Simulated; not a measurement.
Sn₂Ir: several calculations on one system

**1. Vibrations**

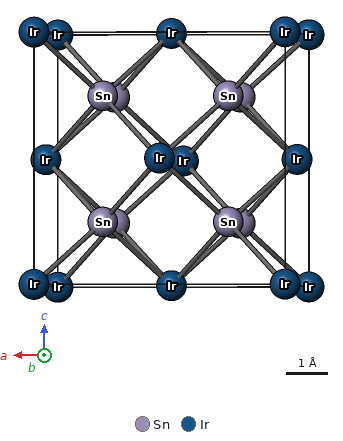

Normal modes of crystalline Sn$_{2}$Ir, space group Fm-3m (No. 225), at the zone centre. Style: ball-and-stick. Shown: the conventional cell (4 times the calculation's cell), from a free direction. Lengths and directions refer to the drawn axes.

Method: DFT LDA, scalar-relativistic, plane waves, PAW. (plane-wave cutoff 420 eV; k-point mesh 12 × 12 × 12; occupations fermi dirac; smearing width 0.15 eV; no spin polarisation)

The frequencies depend somewhat on the k-mesh and the smearing.

Question: Which optical modes does it have, at what frequencies, and is it stable there?

Answer: The calculation's cell holds 3 atoms, so there are 6 optical modes, in 2 levels. The optical modes span T₁u + T₂g. No level is unstable.

| level | symmetry | frequency (cm⁻¹) | activity |
| --- | --- | --- | --- |
| 1 | T₁u | 147 | infrared-active |
| 2 | T₂g | 151 | Raman-active |

The crystal is a metal, so free carriers screen the infrared response.

The displacement patterns (one member of each degenerate set):

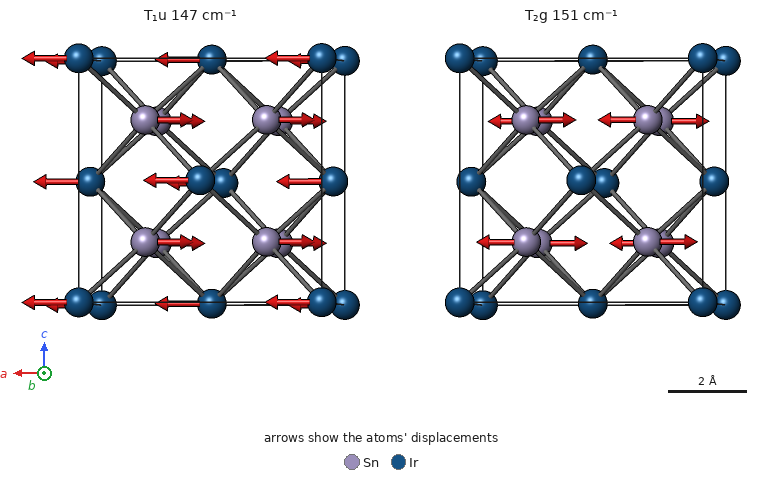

**2. Vibrations**

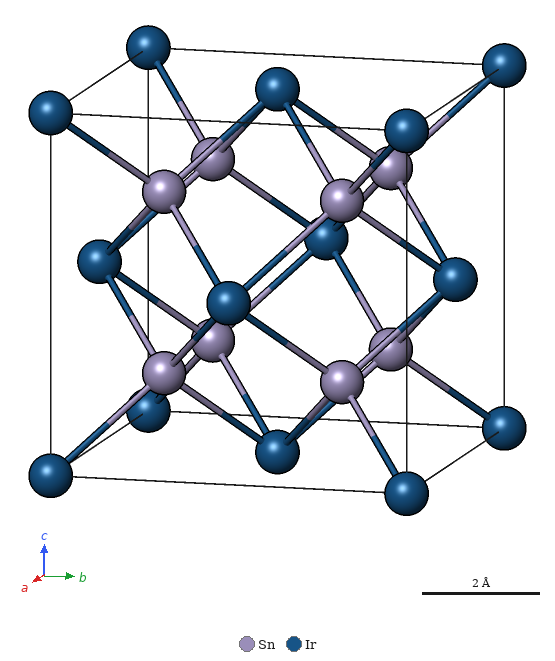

Phonons of a crystal of Sn₂Ir at 1.02 times its rest volume, space group Fm-3m (No. 225), at the zone centre. Style: ball-and-stick. Shown: the conventional cell (4 times the calculation's cell), slightly off an axis. Lengths and directions refer to the drawn axes.

Level of theory: DFT LDA, scalar-relativistic, plane waves, PAW.

Input
```yaml
crystal:
  lattice:
    - [0.0, 3.1738076619, 3.1738076619]
    - [3.1738076619, 0.0, 3.1738076619]
    - [3.1738076619, 3.1738076619, 0.0]
  atoms:
    - { symbol: Sn, position: [0.25, 0.25, 0.25] }
    - { symbol: Sn, position: [0.75, 0.75, 0.75] }
    - { symbol: Ir, position: [0.0, 0.0, 0.0] }
basis:
  ecutwfc: 420
kpoints:
  mp_grid: { grid: [12, 12, 12] }
hamiltonian:
  xc: lda
scf:
  occupations: { method: fermi_dirac, width: 0.15 }
output:
  eigenvalues: true
phonons:
  method: dfpt
  eigenvectors: true
```

Run as
```bash
dft run input.yaml --threads 1 --pin off --max-ram 3072MiB --backend cpu --events-out ev --progress --plain --runs-dir out
```

The frequencies depend somewhat on the k-mesh and the smearing.

List the optical modes.

Answer. The calculation's cell holds 3 atoms, so there are 6 optical modes, in 2 levels. The optical modes span T₁u + T₂g. No level is unstable.

```
level  symmetry  frequency (cm⁻¹)         activity
    1       T₁u               140  infrared-active
    2       T₂g               145     Raman-active
```

The crystal is a metal, so free carriers screen the infrared response.

The displacement patterns (one member of each degenerate set):

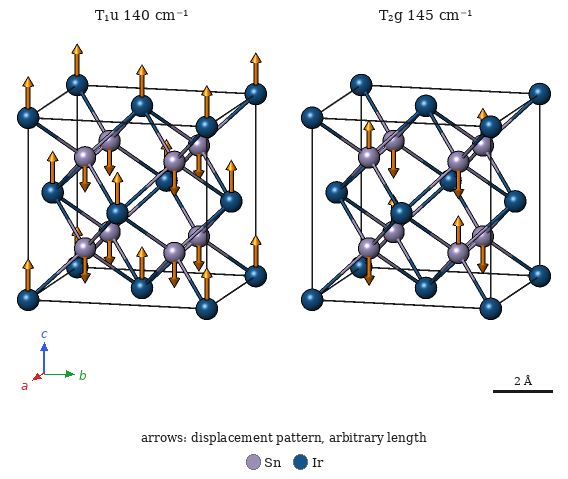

**3. Softest mode**

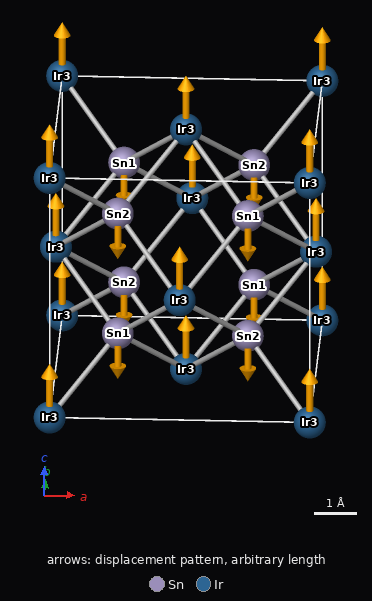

The lowest optical mode of crystalline Sn2Ir at 0.98 times its rest volume, space group Fm-3m (No. 225), at the zone centre. Displacements are drawn as orange arrows; their common scale and sign are arbitrary. Style: ball-and-stick. Shown: the conventional cell (4 times the calculation's cell), from a free direction. Lengths and directions refer to the drawn axes.

All numbers below come from DFT LDA, scalar-relativistic, plane waves, PAW. (plane-wave cutoff 420 eV; k-point mesh 12 × 12 × 12; occupations fermi dirac; smearing width 0.15 eV; no spin polarisation)

The frequencies depend somewhat on the k-mesh and the smearing.

> Is the structure stable against all modes at this point?

Yes: this softest mode has a real frequency, and so have all others here. That speaks for this wave vector alone: the rest of the zone wasn't checked in this run. This is the T₁u mode (triply degenerate; one member of the set is drawn) at 155 cm⁻¹, the lowest optical level, infrared-active by symmetry. The Ir sublattice moves against the Sn sublattice, along c; the kinetic energy is shared as Ir 55 %, Sn 45 %. The crystal is a metal, so free carriers screen the infrared response.

Cost: 3 timed runs behind this (LDA phonon) took 80 to 89 s of wall time each, on one thread of Arm Neoverse V1 or Arm Neoverse V2. The hosts were shared with other jobs. The program was a development build.
